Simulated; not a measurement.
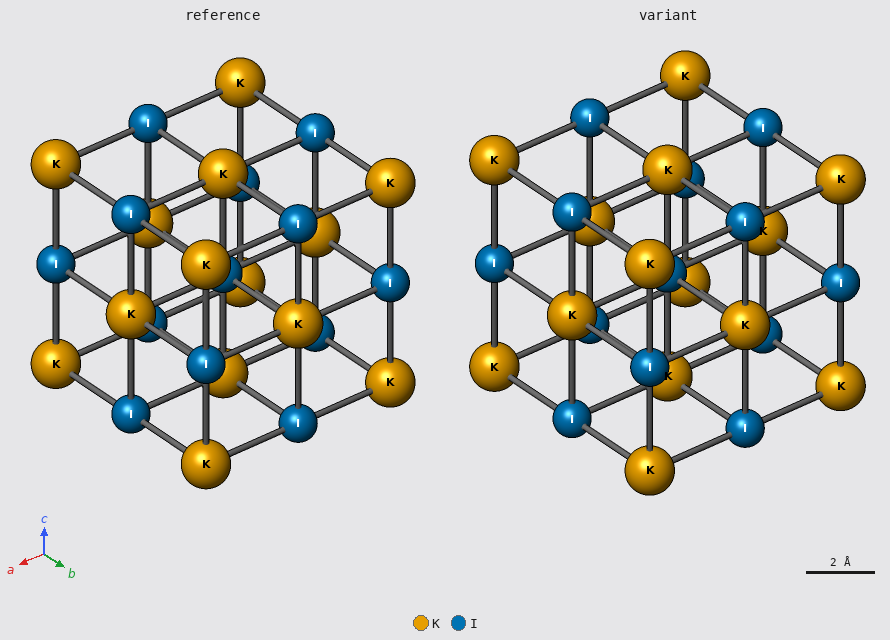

Left: a symmetric starting cell of KI. Right: the same structure after one change, at the same scale. A ball-and-stick model of the conventional cell (4 times the calculation's cell), seen from a free direction. Lengths and directions refer to the drawn axes.

Computed with DFT PBEsol, scalar-relativistic, plane waves, PAW. (plane-wave cutoff 420 eV; k-point mesh 6 × 6 × 6; occupations gaussian; smearing width 0.02 eV; no spin polarisation)

Which change leads from the left to the right?

All lengths are scaled by +3.5 % (volume +10.9 %), the atoms keeping their fractional coordinates. No relaxation follows. The starting cell wasn't computed here and needn't be at equilibrium, so the pressure needn't be due to the change alone.

And its effect?

The pressure is −1.1 GPa (not all of it need come from the change, since the unchanged cell can be under pressure at this level too). All forces vanish by symmetry. Among the bonded contacts that change: I–K 3.525 → 3.649 Å. The space group stays Fm-3m (No. 225).

The PBEsol single point behind this (2 atoms in its input) took 4.4 s (wall time) on one thread (processor not recorded). The command was `dft run input.yaml --threads 1 --pin off --max-ram 1331MiB --backend cpu --events-out ev --progress --plain --runs-dir out`. The program was a development build.
